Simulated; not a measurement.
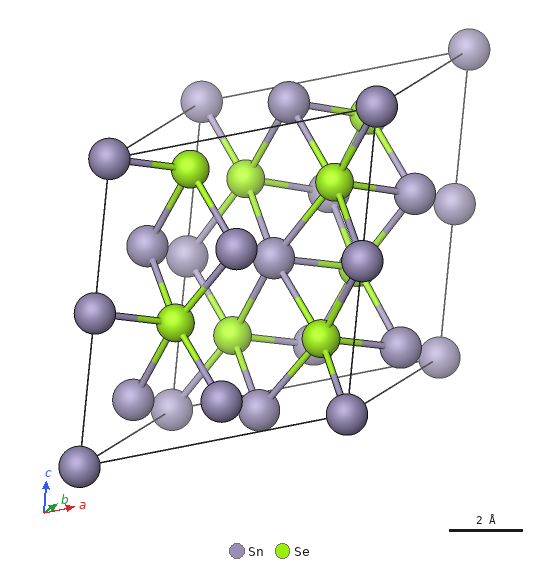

Ball-and-stick representation of a periodic structure, projected slightly off an axis. The wireframe shows the unit cell.

Bonding distances used: Se–Sn up to 3.37 Å (cut-off distances).

The composition is SnSe.

To which atoms is each Se bonded?

Answer. Five Sn in a distorted square pyramidal arrangement at about 2.7 to 3.1 Å.

What does the coordination shell of Sn look like?

Answer. Five Se in a distorted square pyramidal arrangement at about 2.7 to 3.1 Å.

Is the bonded network molecular, chain-like, layered or three-dimensional?

Answer. The contacts within bonding distance build SnSe layers parallel to (110).

The initial geometry was a measured structure from the Crystallography Open Database. The cell is a frame of a molecular-dynamics run on it. A calculation with the program used it as input.
